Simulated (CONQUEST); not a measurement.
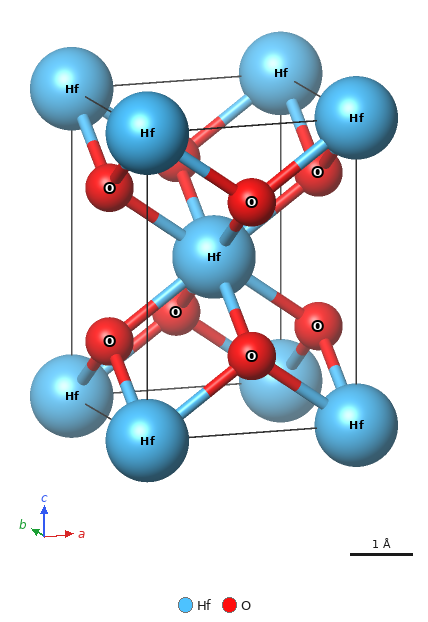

**Figure 1.** The structure (ball-and-stick view of the cell of the calculation, seen slightly off an axis).

# Band-structure run of HfO₂

HfO₂ (Immm, 6 atoms in the cell), computed with Kohn-Sham DFT of a periodic cell, PBEsol, PseudoDojo NC PBEsol, spin-polarised (CONQUEST 1.3).

The structure derives from an entry of the Crystallography Open Database. It belongs to a series of runs on one base structure; here: edges of the box strained at random at fixed volume.

**The input**
```
IO.Title HfO2
IO.Coordinates coords.dat
IO.FractionalAtomicCoords F
IO.Iprint 2
IO.Iprint_init 1
General.NumberOfSpecies 3
General.PseudopotentialType hamann
AtomMove.TypeOfRun static
AtomMove.FullStress T
Grid.GridCutoff 120
DM.SolutionMethod diagon
Diag.MPMesh F
Diag.kT 0.00367493
minE.SCTolerance 1e-6
SC.MaxIters 100
Spin.SpinPolarised T
Spin.FixSpin F
SC.LinearMixingFactor 0.3
SC.MaxPulay 8
minE.SelfConsistent F
General.LoadRho T
Diag.KspaceLines T
Diag.NumKptLines 12
Diag.NumKpts 10
IO.writeDOS T
%block ChemicalSpeciesLabel
1 178.490 Hf_1
2 178.490 Hf_2
3 16.000 O
%endblock
%block Hf_1
Atom.SpinNeUp 6.2500
Atom.SpinNeDn 5.7500
%endblock
%block Hf_2
Atom.SpinNeUp 5.7500
Atom.SpinNeDn 6.2500
%endblock
%block O
Atom.SpinNeUp 3.0000
Atom.SpinNeDn 3.0000
%endblock
%block Diag.KpointLines
0.000000 0.000000 0.000000
0.500000 0.000000 0.000000
0.500000 0.000000 0.000000
0.500000 0.500000 0.000000
0.500000 0.500000 0.000000
0.000000 0.500000 0.000000
0.000000 0.500000 0.000000
0.000000 0.000000 0.000000
0.000000 0.000000 0.000000
0.000000 0.000000 0.500000
0.000000 0.000000 0.500000
0.500000 0.000000 0.500000
0.500000 0.000000 0.500000
0.500000 0.500000 0.500000
0.500000 0.500000 0.500000
0.000000 0.500000 0.500000
0.000000 0.500000 0.500000
0.000000 0.000000 0.500000
0.000000 0.500000 0.000000
0.000000 0.500000 0.500000
0.500000 0.000000 0.500000
0.500000 0.000000 0.000000
0.500000 0.500000 0.000000
0.500000 0.500000 0.500000
%endblock
```

Hardware: 1 thread of Intel Xeon (Granite Rapids), 192 GiB of memory available, shared host.

Launched with:
```bash
Conquest (self-consistent run, then this one in the same folder)
```

**Log**
```
Simulation cell dimensions:     6.7726 a0 x     6.9436 a0 x     9.6021 a0

      Atomic coordinates (a0)
         Atom         X         Y         Z  Species
            1    0.0000    0.0000    0.0000        1
            2    3.3863    3.4718    4.8011        2
            3    0.0000    3.4718    2.4005        3
            4    3.3863    0.0000    7.2016        3
            5    0.0000    3.4718    7.2016        3
            6    3.3863    0.0000    2.4005        3
    Using
        This calculation includes non-local pseudopotentials,
         with a maximum core radius of      8.18838327

    Job title: HfO2
    Job to be run: static calculation

    Ground state search:
      Support functions represented with PAO basis
      1:1 PAO to SF mapping
      Spin-polarised electrons; population difference free
      Solving for the K matrix using diagonalisation
      Using Fermi-Dirac smearing

    Integration grid size:     36 x   36 x   48

    Integration grid spacing:  0.188 a0 x 0.193 a0 x 0.200 a0

    Number of species:  3
    --------------------------------------------------------
    |   #  mass (au)  Charge (e)  SF Rad (a0)  NSF  Label  |
    --------------------------------------------------------
    |   1    178.490      12.000        8.402   19  Hf_1   |
    |   2    178.490      12.000        8.402   19  Hf_2   |
    |   3     16.000       6.000        5.201   13  O      |
    --------------------------------------------------------

    LibXC version:  6. 2. 2
    Using the GGA functional Perdew, Burke & Ernzerhof SOL
    Using the GGA functional Perdew, Burke & Ernzerhof SOL

           radial cut-off to be used is taken to be max PAO cut-off radius for this species:    8.188383

           greatest ang. mom. for making density from PAOs:  2

           radial cut-off to be used is taken to be max PAO cut-off radius for this species:    8.188383

           greatest ang. mom. for making density from PAOs:  2

           radial cut-off to be used is taken to be max PAO cut-off radius for this species:    4.856058

           greatest ang. mom. for making density from PAOs:  2
    Minimum blocs/proc is      972. Maximum blocs/proc is      972
    set_atom_dens: In set_atomic_density, electrons (spin=1):      24.000000000000
    set_atom_dens: In set_atomic_density, electrons (spin=2):      24.000000000000
 matrix_size & matrix_size_padH =           90          90

    Screened ion int: energy:    -127.125424941672 Ha

          Harris-Foulkes Energy            :      -179.070666933119952 Ha
          (TS=0 as O(N) or entropic contribution is negligible)
          DFT Total Energy                 :      -179.020467918842598 Ha
          Total number of electrons        :        48.000040002253343
          Number of electrons spin up      :        24.000020001126753
          Number of electrons spin down    :        24.000020001126590
          Spin polarisation (NeUP - NeDN)  :         0.000000000000163
      | Number of electrons (u/d)=        24.000020       24.000020
      |* band energy as 2Tr[K.H] =       -42.928363909835824 Ha
      |  screened ion-ion energy =      -127.125424941671753 Ha
      |  Ha correction           =        -1.068575951652889 Ha
      |  XC correction           =        -7.948302129959477 Ha
      |* Harris-Foulkes energy   =      -179.070666933119952 Ha
      |* DFT total energy        =      -179.020467918842598 Ha
      |  estimated accuracy      =        -0.050199014277354 Ha
    get_E_and_F: Change in energy during last step of electronic optimisation:  0.00000E+00

    BIBLIOGRAPHY: Please consider citing the following references in the conquest.bib file

    CONQUEST:         Bowler2002pt, Miyazaki2004, Nakata2020
    Basis:            Bowler2019
    DM:               Bowler:2006xr
    Pseudopotentials: Hamann2013, Bowler2019
    XC references from LibXC:
```

**File coords.dat**
```
    6.7725592224     0.0000000000     0.0000000000
    0.0000000000     6.9435945545     0.0000000000
    0.0000000000     0.0000000000     9.6021009509
6
  0.0000000000   0.0000000000   0.0000000000 1 T T T
  3.3862796112   3.4717972773   4.8010504754 2 T T T
  0.0000000000   3.4717972773   2.4005252377 3 T T T
  3.3862796112   0.0000000000   7.2015757132 3 T T T
  0.0000000000   3.4717972773   7.2015757132 3 T T T
  3.3862796112   0.0000000000   2.4005252377 3 T T T
```

**Summary**

| quantity | value |
| --- | --- |
| outcome | converged |
| space group (tolerance 0.01 Å) | Immm (71) |
| electrons treated | 48 |
| Fermi energy of the self-consistent step | −5.711 eV |
| gap on the band path | 3.36 eV |
| net moment of the cell | 0.00 μB |
| wall time | 49 s |
| peak memory | 0.68 GiB |

**Remarks**

Spin–orbit coupling is left out, which matters for Hf.
